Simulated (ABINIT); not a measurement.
# CuPd (P1) in ABINIT: reference runs

Aim: a first look at CuPd with PBE, on the cell as given.

Everything below comes from runs of ABINIT 10.8.3 (patched build). Logs are shortened: lines on timing, memory, paths and dates and some standing lists are left out, and cuts for length are marked. The log counts tension as positive stress, the text compression.

## 1. The crystal as given

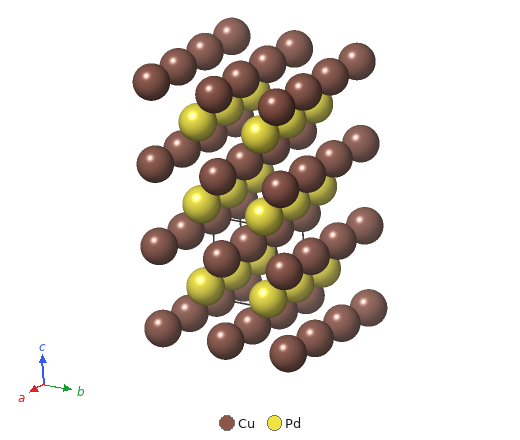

The structure, seen slightly off an axis (copper brown, palladium yellow).

## 2. Single point, PBE

run.abi

```
pp_dirpath "./"
pseudos "Cu.GGA_PBE-JTH.xml, Pd.GGA_PBE-JTH.xml"

structure "poscar:POSCAR"
natom 2
chkprim 0
chksymtnons 0
tolsym 1.0e-6

ecut 26.0
pawecutdg 48.0
pawxcdev 0

kptopt 1
ngkpt 10 9 8
nshiftk 1
shiftk 0.0 0.0 0.0

ixc 11

nband 23
occopt 3
tsmear 0.00183747

nstep 100
tolvrs 1.0e-9

iomode 3
prtwf 0
prtden 0
prteig 0
prtebands 0
enunit 1
```

POSCAR

```
CuPd
1.0
    2.6696380400      0.1145487000      0.1709563600
    0.1145487000      2.8200721900     -0.0867591400
    0.1709563600     -0.0867591400      3.4742897700
Cu Pd
1 1
Direct
    0.9977835000      0.0012433800      0.0014679500  Cu
    0.5022165000      0.4987566200      0.4985320500  Pd
```

Potentials or basis: JTH PAW PBE v2.0.

Started as:

```console
$ abinit run.abi > log 2>&1
```

run.abo:

```text
.Version 10.8.3 of ABINIT
 Symmetries : space group P1 (#  1); Bravais aP (primitive triclinic)
================================================================================
 Values of the parameters that define the memory need of the present run
     intxc =       0    ionmov =       0      iscf =      17    lmnmax =      18
     lnmax =       6     mgfft =      32  mpssoang =       3    mqgrid =    3001
     natom =       2  nloc_mem =       2    nspden =       1   nspinor =       1
    nsppol =       1      nsym =       1    n1xccc =       1    ntypat =       2
    occopt =       3   xclevel =       2
       mpw =        1128          nfft =       20736          nkpt =         362
 PAW method is used; the additional fine FFT grid is defined by:
   mgfftf=        45    nfftf =     51840
================================================================================
================================================================================

--------------------------------------------------------------------------------
------------- Echo of variables that govern the present computation ------------
--------------------------------------------------------------------------------
 -outvars: echo values of preprocessed input variables --------
            acell      1.0000000000E+00  1.0000000000E+00  1.0000000000E+00 Bohr
              amu      6.35460000E+01  1.06420000E+02
          chkprim           0
      chksymtnons           0
             ecut      2.60000000E+01 Hartree
           enunit           1
                       outvar_i_n : Printing only first  50 k-points.
              ixc          11
                       outvar_i_n : Printing only first  50 k-points.
         kptrlatt       10    0    0      0    9    0      0    0    8
          kptrlen      4.80247010E+01
            natom           2
            nband          23
            ngfft          24      27      32
          ngfftdg          32      36      45
             nkpt         362
            nstep         100
             nsym           1
           ntypat           2
                       prtocc : prtvol=0, do not print more k-points.
           occopt           3
        pawecutdg      4.80000000E+01 Hartree
         pawxcdev           0
           prtden           0
        prtebands           0
           prteig           0
            prtwf           0
            rprim      5.0448847509E+00  2.1646567108E-01  3.2306069988E-01
                       2.1646567108E-01  5.3291640944E+00 -1.6395101352E-01
                       3.2306069988E-01 -1.6395101352E-01  6.5654561473E+00
          spgroup           1
           tolsym      1.00000000E-06
           tolvrs      1.00000000E-09
           tsmear      1.83747000E-03 Hartree
            typat      1  2
           useylm           1
                       outvars : Printing only first  50 k-points.
           xangst      2.6641141702E+00  1.1767386609E-01  1.7556964432E-01
                       1.4830954198E+00  1.4208057089E+00  1.7746302107E+00
            xcart      5.0344461499E+00  2.2237137908E-01  3.3177854378E-01
                       2.8026441619E+00  2.6849336680E+00  3.3535650730E+00
             xred      9.9778350000E-01  1.2433800000E-03  1.4679500000E-03
                       5.0221650000E-01  4.9875662000E-01  4.9853205000E-01
            znucl       29.00000   46.00000

================================================================================

 chkinp: Checking input parameters for consistency.

================================================================================
== DATASET  1 ==================================================================

--- !DatasetInfo
iteration_state: {dtset: 1, }
dimensions: {natom: 2, nkpt: 362, mband: 23, nsppol: 1, nspinor: 1, nspden: 1, mpw: 1128, }
cutoff_energies: {ecut:  26.0, pawecutdg:  48.0, }
electrons: {nelect:   3.70000000E+01, charge:   0.00000000E+00, occopt:   3.00000000E+00, tsmear:   1.83747000E-03, }
meta: {optdriver: 0, ionmov: 0, optcell: 0, iscf: 17, paral_kgb: 0, }
...

 Exchange-correlation functional for the present dataset will be:
  GGA: Perdew-Burke-Ernzerhof functional - ixc=11
  J.P.Perdew, K.Burke, M.Ernzerhof, PRL 77, 3865 (1996)

 Real(R)+Recip(G) space primitive vectors, cartesian coordinates (Bohr,Bohr^-1):
 R(1)=  5.0448848  0.2164657  0.3230607  G(1)=  0.1992222 -0.0084003 -0.0100127
 R(2)=  0.2164657  5.3291641 -0.1639510  G(2)= -0.0084003  0.1881452  0.0051117
 R(3)=  0.3230607 -0.1639510  6.5654561  G(3)= -0.0100127  0.0051117  0.1529327
 Unit cell volume ucvol=  1.7549004E+02 bohr^3
 Angles (23,13,12)=  9.30717673E+01  8.35883918E+01  8.53418607E+01 degrees

 Coarse grid specifications (used for wave-functions):

 getcut: wavevector=  0.0000  0.0000  0.0000  ngfft=  24  27  32
         ecut(hartree)=     26.000   => boxcut(ratio)=   2.06672

 Fine grid specifications (used for densities):

 getcut: wavevector=  0.0000  0.0000  0.0000  ngfft=  32  36  45
         ecut(hartree)=     48.000   => boxcut(ratio)=   2.02859

--- Pseudopotential description ------------------------------------------------
- pspini: atom type   1  psp file is ./Cu.GGA_PBE-JTH.xml
 Pseudopotential format is: paw10
 basis_size (lnmax)=  6 (lmn_size= 18), orbitals=   0   0   1   1   2   2
 Spheres core radius: rc_sph= 2.00090475
 Shapefunction is SIN type: shapef(r)=[sin(pi*r/rshp)/(pi*r/rshp)]**2
 Radius for shape functions =  1.80603571
 Compensation charge density is not taken into account in XC energy/potential

- pspini: atom type   2  psp file is ./Pd.GGA_PBE-JTH.xml
 Pseudopotential format is: paw10
 basis_size (lnmax)=  6 (lmn_size= 18), orbitals=   0   0   1   1   2   2
 Spheres core radius: rc_sph= 2.51164926
 Shapefunction is SIN type: shapef(r)=[sin(pi*r/rshp)/(pi*r/rshp)]**2
 Radius for shape functions =  2.51164926
 Compensation charge density is not taken into account in XC energy/potential

   3.06167016E+03                                ecore*ucvol(ha*bohr**3)
--------------------------------------------------------------------------------

================================================================================

--- !BeginCycle
iteration_state: {dtset: 1, }
solver: {iscf: 17, nstep: 100, nline: 4, wfoptalg: 10, }
tolerances: {tolvrs: 1.00E-09, }
...

     iter   Etot(hartree)      deltaE(h)  residm     nres2
 ETOT  1  -313.78879963650    -3.138E+02 7.717E+01 1.702E+02
 ETOT  2  -330.86512225123    -1.708E+01 5.523E-01 1.832E+03
 ETOT  3  -327.13926758166     3.726E+00 8.366E-01 2.015E+02
 ETOT  4  -326.86550061307     2.738E-01 2.361E-01 5.562E+01
 ETOT  5  -326.81796664910     4.753E-02 2.707E-01 1.785E+01
 ETOT  6  -326.78994803359     2.802E-02 6.478E-02 5.364E+00
 ETOT  7  -326.78387727158     6.071E-03 1.468E-02 1.497E+00
 ETOT  8  -326.78600284997    -2.126E-03 1.244E-02 1.565E+00
 ETOT  9  -326.78654193997    -5.391E-04 1.019E-02 1.715E+00
 ETOT 10  -326.78167063075     4.871E-03 4.071E-03 3.605E-01
 ETOT 11  -326.78221153521    -5.409E-04 2.697E-03 6.409E-01
 ETOT 12  -326.78274277552    -5.312E-04 2.169E-03 1.403E+00
 ETOT 13  -326.78335693107    -6.142E-04 1.387E-03 1.893E+00
 ETOT 14  -326.78143032949     1.927E-03 7.682E-04 2.919E-01
 ETOT 15  -326.78132354041     1.068E-04 7.002E-04 1.462E-01
 ETOT 16  -326.78123807606     8.546E-05 4.001E-04 3.151E-03
 ETOT 17  -326.78126432060    -2.624E-05 8.894E-04 3.014E-04
 ETOT 18  -326.78126714048    -2.820E-06 1.886E-04 1.834E-04
 ETOT 19  -326.78126703184     1.086E-07 2.031E-04 3.849E-05
 ETOT 20  -326.78126698809     4.375E-08 1.028E-04 2.194E-05
 ETOT 21  -326.78126705301    -6.492E-08 2.171E-04 4.079E-06
 ETOT 22  -326.78126705365    -6.362E-10 1.075E-04 2.069E-06
 ETOT 23  -326.78126705030     3.343E-09 2.173E-04 7.265E-07
 ETOT 24  -326.78126704970     5.992E-10 1.033E-04 1.458E-07
 ETOT 25  -326.78126704962     7.947E-11 1.993E-04 3.447E-08
 ETOT 26  -326.78126704960     2.740E-11 9.112E-05 9.922E-09
 ETOT 27  -326.78126704959     9.209E-12 1.693E-04 3.466E-10

 At SCF step   27       nres2   =  3.47E-10 < tolvrs=  1.00E-09 =>converged.

 Cartesian components of stress tensor (hartree/bohr^3)
  sigma(1 1)= -5.36953987E-04  sigma(3 2)= -3.77978734E-04
  sigma(2 2)= -3.43399490E-04  sigma(3 1)=  4.79479163E-04
  sigma(3 3)= -4.96003965E-04  sigma(2 1)=  2.68728651E-04

--- !ResultsGS
iteration_state: {dtset: 1, }
comment   : Summary of ground state results
lattice_vectors:
- [  5.0448848,   0.2164657,   0.3230607, ]
- [  0.2164657,   5.3291641,  -0.1639510, ]
- [  0.3230607,  -0.1639510,   6.5654561, ]
lattice_lengths: [   5.05985,    5.33608,    6.57544, ]
lattice_angles: [ 93.072,  83.588,  85.342, ] # degrees, (23, 13, 12)
lattice_volume:   1.7549004E+02
convergence: {deltae:  9.209E-12, res2:  3.466E-10, residm:  1.693E-04, diffor: null, }
etotal    :  -3.26781267E+02
entropy   :   0.00000000E+00
fermie    :   3.59398254E-01
cartesian_stress_tensor: # hartree/bohr^3
- [ -5.36953987E-04,   2.68728651E-04,   4.79479163E-04, ]
- [  2.68728651E-04,  -3.43399490E-04,  -3.77978734E-04, ]
- [  4.79479163E-04,  -3.77978734E-04,  -4.96003965E-04, ]
pressure_GPa:   1.3498E+01
xred      :
- [  9.9778E-01,   1.2434E-03,   1.4679E-03, Cu]
- [  5.0222E-01,   4.9876E-01,   4.9853E-01, Pd]
cartesian_forces: # hartree/bohr
- [  2.31916900E-03,  -2.02156491E-03,  -3.32364317E-03, ]
- [ -2.31916900E-03,   2.02156491E-03,   3.32364317E-03, ]
force_length_stats: {min:   4.52900359E-03, max:   4.52900359E-03, mean:   4.52900359E-03, }
...

 Integrated electronic density in atomic spheres:
 ------------------------------------------------
 Atom  Sphere_radius  Integrated_density
    1        2.00090         17.38135629
    2        2.51165         17.05224314

================================================================================

 ----iterations are completed or convergence reached----

 Mean square residual over all n,k,spin=   38.539E-09; max=  16.934E-05
 reduced coordinates (array xred) for    2 atoms
       0.997783500000      0.001243380000      0.001467950000
       0.502216500000      0.498756620000      0.498532050000
 rms dE/dt=  1.4476E-02; max dE/dt=  2.0590E-02; dE/dt below (all hartree)
    1      -0.010360214458      0.009818530935      0.020590339938
    2       0.010016990358     -0.009634101100     -0.020890787113

 cartesian coordinates (angstrom) at end:
    1      2.66411417023561     0.11767386608649     0.17556964431644
    2      1.48309541976439     1.42080570891351     1.77463021068356

 cartesian forces (hartree/bohr) at end:
    1      0.00231916899614    -0.00202156491460    -0.00332364317291
    2     -0.00231916899614     0.00202156491460     0.00332364317291
 frms,max,avg= 2.6148214E-03 3.3236432E-03   3.346E-05 -1.802E-05  2.078E-05 h/b

 cartesian forces (eV/Angstrom) at end:
    1      0.11925646468942    -0.10395304751681    -0.17090860362069
    2     -0.11925646468942     0.10395304751681     0.17090860362069
 frms,max,avg= 1.3445952E-01 1.7090860E-01   1.721E-03 -9.268E-04  1.069E-03 e/A
 length scales=  1.000000000000  1.000000000000  1.000000000000 bohr
              =  0.529177210544  0.529177210544  0.529177210544 angstroms
 Fermi (or HOMO) energy (eV) =   9.77972   Average Vxc (eV)= -12.39351
 Eigenvalues (   eV  ) for nkpt= 362  k points:
 kpt#   1, nband= 23, wtk=  0.00139, kpt=  0.0000  0.0000  0.0000 (reduced coord)
-102.19450  -74.27608  -59.64282  -59.53748  -59.51598  -40.05902  -39.90001  -39.86700
   1.65802    4.76158    4.96129    6.36983    7.07163    7.90477    8.05754    8.74535
   9.23999    9.41217    9.93940   14.25955   20.59465   21.61318   22.87709
 prteigrs : prtvol=0 or 1, do not print more k-points.

--- !EnergyTerms
iteration_state     : {dtset: 1, }
comment             : Components of total free energy in Hartree
kinetic             :  2.41844535397620E+01
hartree             :  5.70806851950776E+01
xc                  : -7.02777910309165E+00
Ewald energy        : -2.21962612763089E+02
psp_core            :  1.74464042465909E+01
local_psp           : -1.54532047617050E+02
PAW spherical_terms : -4.19699385848018E+01
internal            : -3.26780835086602E+02
'-kT*entropy'       : -4.26404355494713E-04
total_energy        : -3.26781261490957E+02
total_energy_eV     : -8.89217112437936E+03
...

--- !EnergyTermsDC
iteration_state     : {dtset: 1, }
comment             : '"Double-counting" decomposition of free energy'
band_energy         : -2.93572735363006E+01
Ewald energy        : -2.21962612763089E+02
psp_core            :  1.74464042465909E+01
xc_dc               : -5.56290672423851E+01
PAW spherical_terms : -3.72782913500471E+01
internal            : -3.26780840645231E+02
'-kT*entropy'       : -4.26404355494713E-04
total_energy_dc     : -3.26781267049587E+02
total_energy_dc_eV  : -8.89217127563737E+03
...

--- !EnergyTermsWithPAWCore
iteration_state     : {dtset: 1, }
comment             : 'Components of total free energy, including PAW core contributions'
Total energy        : -6.70101201413000E+03
Total energy DC     : -6.70101201968863E+03
Total energy (eV)   : -1.82343826155450E+05
Total energy DC (eV): -1.82343826306708E+05
...

 Cartesian components of stress tensor (hartree/bohr^3)
  sigma(1 1)= -5.36953987E-04  sigma(3 2)= -3.77978734E-04
  sigma(2 2)= -3.43399490E-04  sigma(3 1)=  4.79479163E-04
  sigma(3 3)= -4.96003965E-04  sigma(2 1)=  2.68728651E-04

-Cartesian components of stress tensor (GPa)         [Pressure=  1.3498E+01 GPa]
- sigma(1 1)= -1.57977317E+01  sigma(3 2)= -1.11205183E+01
- sigma(2 2)= -1.01031618E+01  sigma(3 1)=  1.41067640E+01
- sigma(3 3)= -1.45929405E+01  sigma(2 1)=  7.90626988E+00

== END DATASET(S) ==============================================================
================================================================================

 -outvars: echo values of variables after computation  --------
            acell      1.0000000000E+00  1.0000000000E+00  1.0000000000E+00 Bohr
           etotal     -3.2678126705E+02
            fcart      2.3191689961E-03 -2.0215649146E-03 -3.3236431729E-03
                      -2.3191689961E-03  2.0215649146E-03  3.3236431729E-03
            rprim      5.0448847509E+00  2.1646567108E-01  3.2306069988E-01
                       2.1646567108E-01  5.3291640944E+00 -1.6395101352E-01
                       3.2306069988E-01 -1.6395101352E-01  6.5654561473E+00
           strten     -5.3695398737E-04 -3.4339949048E-04 -4.9600396462E-04
                      -3.7797873355E-04  4.7947916306E-04  2.6872865119E-04
           xangst      2.6641141702E+00  1.1767386609E-01  1.7556964432E-01
                       1.4830954198E+00  1.4208057089E+00  1.7746302107E+00
             xred      9.9778350000E-01  1.2433800000E-03  1.4679500000E-03
                       5.0221650000E-01  4.9875662000E-01  4.9853205000E-01
 Calculation completed.
```

Run time: 10 min. Hardware: 1 thread of Arm Neoverse V1, shared host; peak memory 0.36 GiB.

Results:

```
Free energy            : -8892.1713 eV
Pressure               : 13.5 GPa
Largest force          : 0.233 eV/Å
Band gap on the k mesh : none (metal or under the smearing width)
```

Forces on the atoms (eV/Å):
```
Cu   0.119 -0.104 -0.171
Pd  -0.119  0.104  0.171
```

Caveat: the atomic spheres overlap.
